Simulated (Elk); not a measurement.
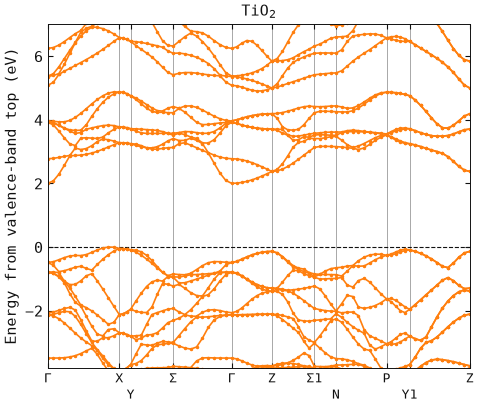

Band structure. Energies are counted from the top of the valence band. The path runs straight from each named point to the next.

The material is anatase TiO2, space group I4_1/amd, 6 atoms in the primitive cell; a = 3.784 Å, c = 9.515 Å (tetragonal axes).

Level of theory: LDA, all-electron APW+lo, no spin polarisation, no spin-orbit coupling, 10×10×10 k mesh, Fermi-Dirac smearing of 0.05 eV; code Elk.

Read off the fundamental gap and say whether it is direct.

The bands leave a gap. The gap along this path is 2.00 eV and indirect, from the valence-band top between Γ and X to the conduction-band bottom at Γ; the smallest direct gap is 2.36 eV, between Γ and Z. At X the top valence band lies only 0.05 eV lower.

What are the direct gaps at Σ, Γ and Z?

The direct gaps are 3.98 eV at Σ, 2.49 eV at Γ and 2.51 eV at Z.

How much do the top valence band and the lowest conduction band disperse along the path?

The top valence band spans 0.9 eV and the lowest conduction band 1.5 eV.

LDA, GGA and most meta-GGA functionals understate gaps. In reduced coordinates of the cell that was run, X is (−0.5, 0.5, 0), Y is (−0.5, 0.5, −0.079), Σ is (−0.29, 0.29, −0.29), Z is (0.5, 0.5, −0.5), Σ1 is (0.29, 0.71, −0.71), N is (0, 0.5, −0.5), P is (−0.25, 0.75, −0.25) and Y1 is (0.079, 0.921, −0.5).

The LDA band structure behind this (6 atoms in its input) took 2 min (wall time) on 8 threads of AMD EPYC 9R45 (Zen 5). Launch command: `OMP_NUM_THREADS=8 elk`. The host was shared with other jobs, which can slow a run.
